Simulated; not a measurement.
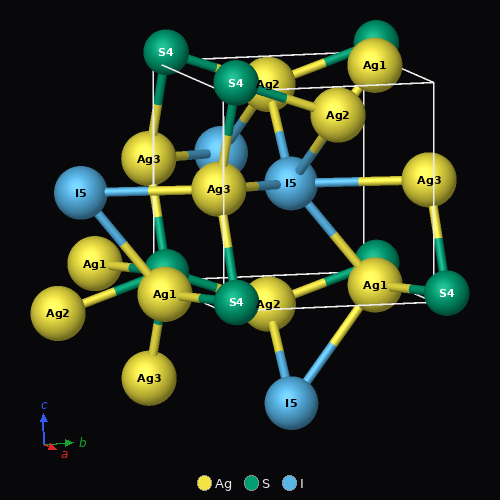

The system is Ag3SI (R3, No. 146; 5 atoms in the cell); the picture shows the reference structure. The energy is mapped over the lattice constants a and c of the conventional cell. The first coordinate is: lattice constant a (and b); the second: lattice constant c. Nothing is relaxed (fractional coordinates fixed). Grid: 7 × 7 points. All energies are given in meV/atom relative to the lowest grid point. Level of theory: DFT PBEsol, scalar-relativistic, plane waves, PAW. Settings: cutoff 420 eV, k-mesh 9×9×9, gaussian smearing 0.05 eV, no spin polarisation.

Its coordinates:

```
CELL_PARAMETERS angstrom
3.40305 1.96475 2.76062
-3.40305 1.96475 2.76062
0.00000 -3.92950 2.76062
ATOMIC_POSITIONS crystal
Ag 0.53849 0.87421 0.01956
Ag 0.01956 0.53849 0.87421
Ag 0.87421 0.01956 0.53849
S 0.04565 0.04565 0.04565
I 0.49100 0.49100 0.49100
```

The input of one point:

```yaml
crystal:
  lattice:
    - [3.4030476106, 1.964750454, 2.7606192358]
    - [-3.4030476106, 1.964750454, 2.7606192358]
    - [0.0, -3.9295009081, 2.7606192358]
  atoms:
    - { symbol: Ag, position: [0.5384896413, 0.8742060627, 0.0195575861] }
    - { symbol: Ag, position: [0.0195575861, 0.5384896413, 0.8742060627] }
    - { symbol: Ag, position: [0.8742060627, 0.0195575861, 0.5384896413] }
    - { symbol: S, position: [0.0456492401, 0.0456492401, 0.0456492401] }
    - { symbol: I, position: [0.4909974698, 0.4909974698, 0.4909974698] }
basis:
  ecutwfc: 420
kpoints:
  mp_grid: { grid: [9, 9, 9] }
hamiltonian:
  xc: pbesol
scf:
  occupations: { method: gaussian, width: 0.05 }
output:
  forces: true
  stress: true
  eigenvalues: true
```

Range: lattice constant a (and b) from 6.330 to 7.282 Å; lattice constant c from 7.619 to 8.944 Å.

What will the energy surface look like?

The lowest grid point is at lattice constant a (and b) = 6.806 Å, lattice constant c = 8.282 Å. No other kind of well shows on this grid. The highest grid point, lattice constant a (and b) = 6.330 Å, lattice constant c = 7.619 Å, lies 307 meV/atom above the lowest. Round the minimum the valley is strongly tilted: raising lattice constant a (and b) shifts the best value of lattice constant c downwards (coupling k₁₂/√(k₁₁k₂₂) about 0.6).

```tsv
lattice constant c ↓, lattice constant a (and b) →	6.330	6.489	6.647	6.806	6.965	7.124	7.282
8.944	94	40	23	32	62	107	163
8.724	99	37	12	16	40	80	131
8.503	113	42	8	4	22	56	103
8.282	138	55	13	0	10	38	79
8.061	176	81	27	5	7	27	61
7.840	231	122	55	21	13	25	51
7.619	307	181	100	53	33	34	51
```

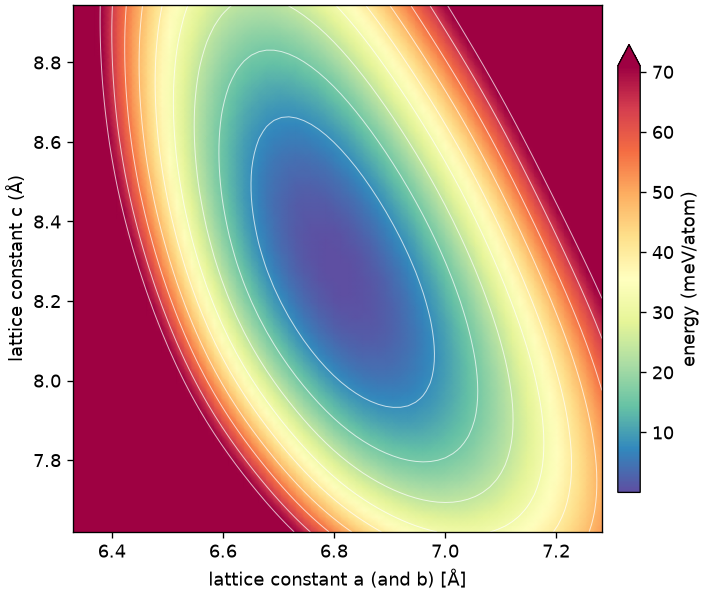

Drawn: a smooth colour map with a few white contour lines, one colour for all values above the top of the scale. Between grid points the surface is interpolated.

Each point was launched as `dft run input.yaml --threads 1 --pin off --max-ram 2048MiB --backend cpu --events-out ev --progress --plain --runs-dir out`. Time for the 49 points that were run: 14 min on 1 thread of AMD EPYC 9R45 (Zen 5) (shared host).
